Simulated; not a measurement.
## Electronic structure of Si7C in real space

Input

```
crystal:
  lattice:
    - [1.8329049272, -3.1746844594, 0.0]
    - [0.0, 0.0, -6.0701859011]
    - [5.4987147816, 3.1746844594, 0.0]
  atoms:
    - { symbol: Si, position: [0.5, 0.9369533536, 0.1666666667] }
    - { symbol: C, position: [0.0, 0.9369533536, 0.6666666667] }
    - { symbol: Si, position: [0.0, 0.4369533536, 0.3333333333] }
    - { symbol: Si, position: [0.5, 0.4369533536, 0.8333333333] }
    - { symbol: Si, position: [0.5, 0.5630466464, 0.1666666667] }
    - { symbol: Si, position: [0.0, 0.5630466464, 0.6666666667] }
    - { symbol: Si, position: [0.0, 0.0630466464, 0.3333333333] }
    - { symbol: Si, position: [0.5, 0.0630466464, 0.8333333333] }
basis:
  ecutwfc: 500
kpoints:
  mp_grid: { grid: [8, 6, 6] }
hamiltonian:
  xc: r2scan
scf:
  occupations: { method: gaussian, width: 0.02 }
output:
  forces: true
  stress: true
  eigenvalues: true
  write_density: true
  write_potential: true
  elf: true
  volumetric_format: npy
relax:
  adjacent_minimum: "off"
  f_tol: 0.015
  max_steps: 60
  cell: { stress_tol: 0.15 }
```

Launched as:

```sh
dft run input.yaml --threads 1 --pin off --max-ram 2560MiB --backend cpu --events-out ev --progress --plain --runs-dir out
```

Below, planes, directions and counts refer to the conventional cell (a = 6.04 Å, b = 3.62 Å, c = 6.34 Å, α = 90.00°, β = 90.41°, γ = 90.00°).

The fields are those of the run's last geometry, not of the input's.

Space group Pm; a cell that goes back to a database of computed crystals (as listed there, or changed since), not necessarily the ambient phase.

Level of theory: DFT r2SCAN, scalar-relativistic, plane waves, PAW.

In a PAW calculation such maps are meaningful between the atoms, not at the nuclei.

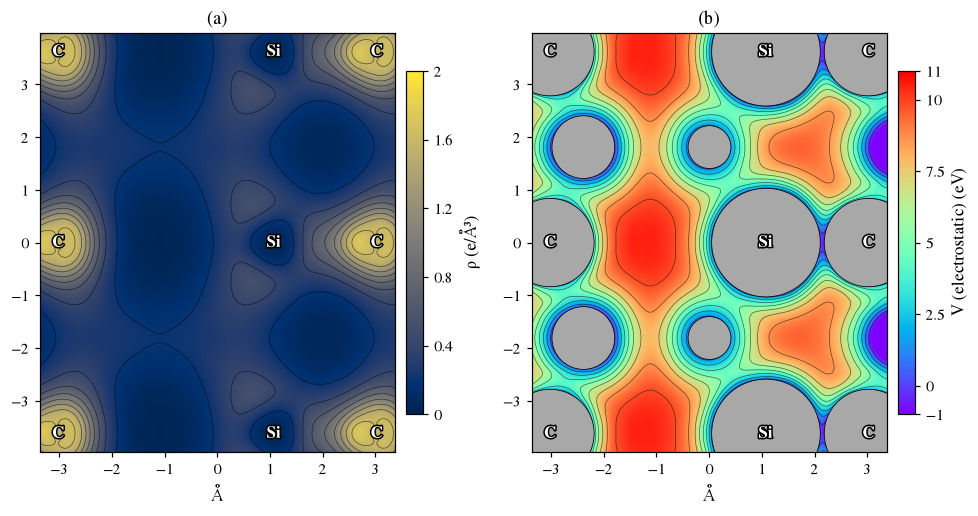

Figure 1. (a) valence charge density (pseudo); (b) electrostatic potential energy of an electron on the (001) plane of the conventional cell. Grey discs cover the atomic cores in the potential map.

Read the bonding off the picture.

Answer. The section cuts through C and Si sites. Atoms just off the plane (Si, 0.8 Å away) can leave unmarked features too. Si–C (1.94 Å): ρ is about 0.81 e/Å³ halfway. Between the atoms the lowest density in this plane is 0.04 e/Å³. Outside the cores the potential energy rises away from the atoms and is highest about 1.9 Å from the nearest atoms; its zero is arbitrary.

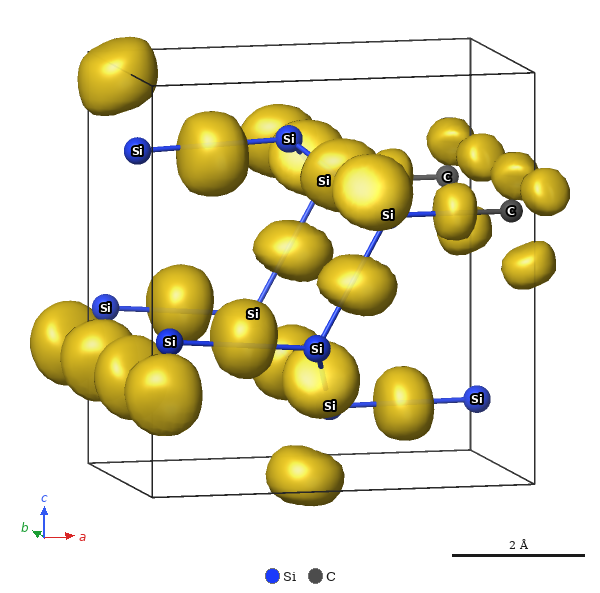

Figure 2. Isosurface of the electron localisation function at 0.85 (yellow), seen slightly off an axis. Core shells and regions of very low density are left out. Sticks mark near contacts.

Identify the bonds, lone pairs and shells in this picture.

Answer. The surface consists of four regions between bonded C–Si atoms and twelve regions between bonded Si–Si atoms, counted in one cell of 8 atoms. Any copies at cell faces, edges or corners count once. Along the contacts the grid gives the following. Si–C (1.94 Å): the ELF peaks at about 0.95 between the atoms. Si–Si (2.27 Å): the ELF peaks at about 0.95 between the atoms.

Metal or insulator at this level of theory?

Answer. It is metallic or semimetallic at this level of theory: no gap opens.

The r2SCAN cell relaxation behind this (8 atoms in its input) took 17 min of wall time on one thread of Intel Xeon at 2.5 GHz (Skylake/Cascade Lake), with a peak memory of 0.82 GiB. The host was shared with other jobs. The program was a development build.
